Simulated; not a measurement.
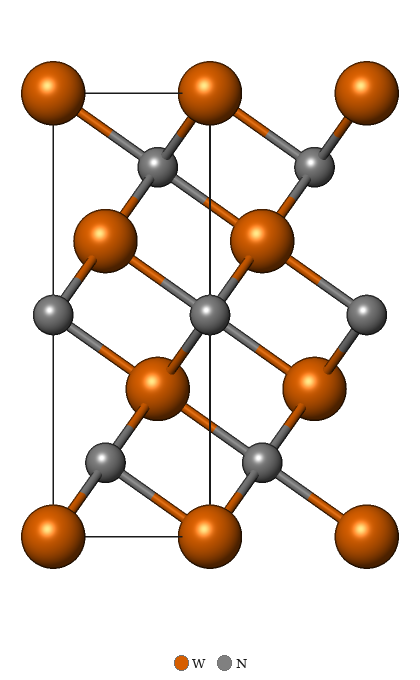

The picture looks along a close-packed row of the hexagonal mesh; [111] points upwards. Every atom sits on one of the three columns of the mesh; call them A, B, C in the order in which they first turn up. The box is the hexagonal cell of the face-centred cubic lattice. The sequence starts with the first layer at or above the cell's origin.

WN (space group Fm-3m, No. 225): the geometry relaxed with DFT PBE, scalar-relativistic, plane waves, PAW.

Read off the stacking sequence over one period.

Answer. W(A) – N(B) – W(C) – N(A) – W(B) – N(C) (six layers in 7.54 Å).

How are the N layers alone stacked?

Answer. N layers alone: BAC, the cubic close-packed type.

Which positions between or in the N layers do the other atoms fill?

Answer. W: three octahedral sites (per hexagonal cell).

Heights of the layers:

```json
{"layer": "1", "atoms (column)": "W(A)", "height (Å)": "0.00", "to next (Å)": "1.26"}
{"layer": "2", "atoms (column)": "N(B)", "height (Å)": "1.26", "to next (Å)": "1.26"}
{"layer": "3", "atoms (column)": "W(C)", "height (Å)": "2.51", "to next (Å)": "1.26"}
{"layer": "4", "atoms (column)": "N(A)", "height (Å)": "3.77", "to next (Å)": "1.26"}
{"layer": "5", "atoms (column)": "W(B)", "height (Å)": "5.03", "to next (Å)": "1.26"}
{"layer": "6", "atoms (column)": "N(C)", "height (Å)": "6.28", "to next (Å)": "1.26"}
```

Run time: the PBE cell relaxation behind this (2 atoms in its input) took 13 s (wall time) on one thread of Arm Neoverse V1. Command: `dft run input.yaml --threads 1 --pin off --max-ram 2560MiB --backend cpu --events-out ev --progress --plain --runs-dir out`. The host was shared, and the program was a development build.
